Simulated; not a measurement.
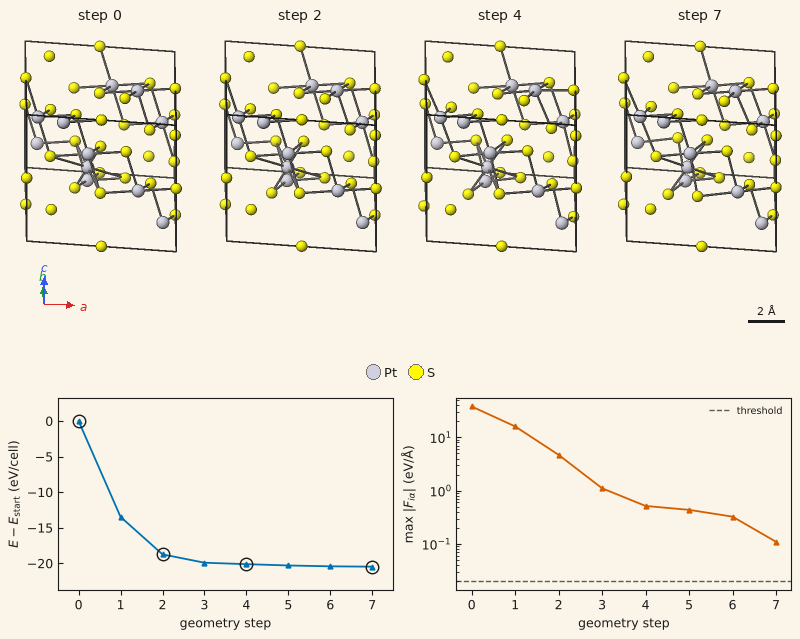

Frames of a relaxation of a defect cell of composition Pt$_{11}$S$_{24}$ (started half-way along a vacancy jump, in the symmetry of that start), marked on the history of the run. A ball-and-stick model of the cell of the calculation (origin shifted), seen from a free direction.

The calculation used DFT PBE+D3(BJ), scalar-relativistic, plane waves, PAW. Set-up: plane-wave cutoff 420 eV; k-point mesh 3 × 3 × 3; occupations gaussian; smearing width 0.1 eV; no spin polarisation; atoms relaxed in a fixed cell; force threshold 0.02 eV/Å; at most 60 steps.

> Describe the path.

The run was cut off at its time limit before the relaxation converged, so the last structure is only a point on the way. The energy falls by 20.459 eV per cell of the calculation in 7 geometry steps. The largest force component goes from 38 to 0.11 eV/Å. The largest moves, 0.61 Å, are those of S atoms. Largest moves by element: S 0.61 Å, Pt 0.17 Å. The lattice vectors keep their values. Near-neighbour distances that change, for instance: S–S 3.056 → 2.163 Å, Pt–S 1.589 → 2.191 Å, Pt–S 2.991 → 2.565 Å, S–S 3.056 → 2.655 Å. New near contacts form: S–S (3.06 → 2.16 Å). Among the angles between lasting bonds that change: S–Pt–S 83.1° → 99.8°, Pt–S–Pt 100.4° → 88.9°, Pt–S–Pt 69.4° → 80.6°. From step 0 to 2: S atoms move most (0.40 Å), energy −18.729 eV per cell of the calculation. From step 2 to 4: S atoms move most (0.32 Å), energy −1.377 eV per cell of the calculation. From step 4 to 7: S atoms move most (0.24 Å), energy −0.353 eV per cell of the calculation.

Time and hardware: the PBE+D3(BJ) relaxation behind this (35 atoms in its input) was stopped at its time limit after 7.9 min of wall time on 4 threads of Intel Xeon at 2.3 GHz, with a peak memory of 1.9 GiB. Launch command: `dft run input.yaml --threads 4 --pin off --max-ram 2560MiB --backend cpu --events-out ev --progress --plain --runs-dir out`. The host was shared with other jobs. The program was a development build.
